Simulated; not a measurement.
This input was run:

```yaml
crystal:
  lattice:
    - [3.9924001523, 0.0, 0.0]
    - [-1.9962000762, 3.457519954, 0.0]
    - [0.0, 0.0, 7.03236271]
  atoms:
    - { symbol: Hf, position: [0.0, 0.0, 0.0] }
    - { symbol: Te, position: [0.6666666667, 0.3333333333, 0.75269935] }
    - { symbol: Te, position: [0.3333333333, 0.6666666667, 0.24730065] }
hamiltonian:
  xc: blyp
  pseudopotentials: { kind: paw }
kpoints:
  mp_grid: { grid: [8, 8, 4] }
  band_path:
    path:
      - [[0.0, 0.0, 0.0], [0.5, 0.0, 0.0], [0.3333333333, 0.3333333333, 0.0], [0.0, 0.0, 0.0], [0.0, 0.0, 0.5], [0.5, 0.0, 0.5], [0.3333333333, 0.3333333333, 0.5], [0.0, 0.0, 0.5]]
      - [[0.5, 0.0, 0.5], [0.5, 0.0, 0.0]]
      - [[0.3333333333, 0.3333333333, 0.0], [0.3333333333, 0.3333333333, 0.5]]
    npoints: 14
scf:
  occupations: { method: fermi_dirac, width: 0.05 }
  n_extra_bands: 7
output:
  forces: true
  stress: true
  eigenvalues: true
  fatbands: false
```

System: CdI2-type HfTe₂, space group P-3m1 (No. 164), 3 atoms in the cell.

BLYP, built-in PAW, no spin polarisation, no spin-orbit coupling, 8×8×4 k mesh, 420 eV cutoff, Fermi-Dirac smearing of 0.05 eV.

What will the band structure look like? The path is Γ–M–K–Γ–A–L–H–A|L–M|K–H.

A metal: bands cross the Fermi level along this path. The last band that the electron count would fill rises to 0.22 eV above the Fermi level at Γ, leaving holes there, and the next band dips to 0.07 eV below it at L, holding electrons: an overlap of 0.29 eV. At L the nearest levels lie 0.07 eV below and 2.17 eV above the Fermi level.

Spin-orbit coupling is left out, which matters for Hf and Te. The bands overlap only a little at an even electron count, and semilocal functionals can close small gaps, so the real material need not be a metal. The PAW data sets were made with another functional. The cell is at 4 GPa in this functional. The cell is a database's computed one.

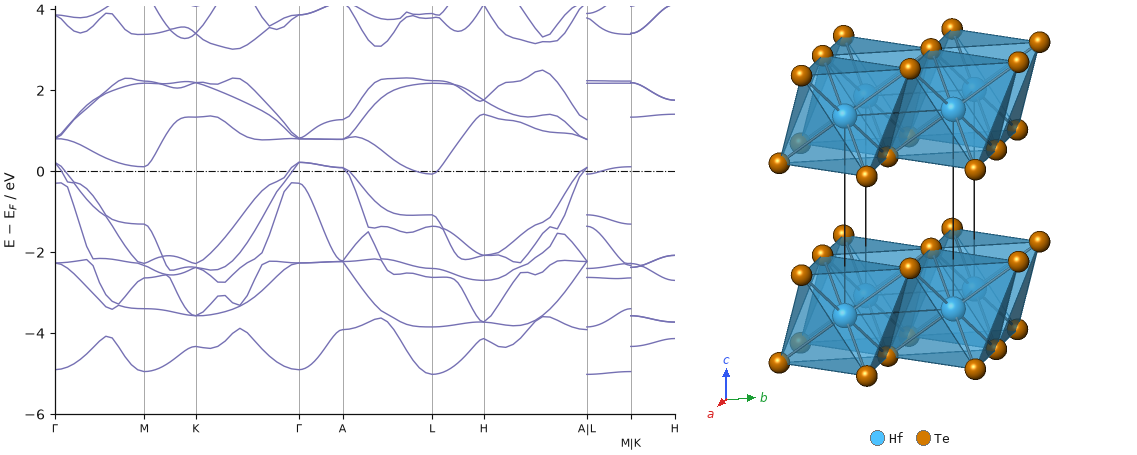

Band structure, beside the structure. Energies are counted from the Fermi level.

Timing: the BLYP band structure behind this (3 atoms in its input) took 7.4 s (wall time) on 2 threads of Intel Xeon at 2.7 GHz, with a peak memory of 0.51 GiB. Command: `dft run input.yaml --threads 2 --pin off --max-ram 5632MiB --backend cpu --events-out ev --progress --plain --runs-dir out`. The host was shared, so the time is rough. The program was a development build.
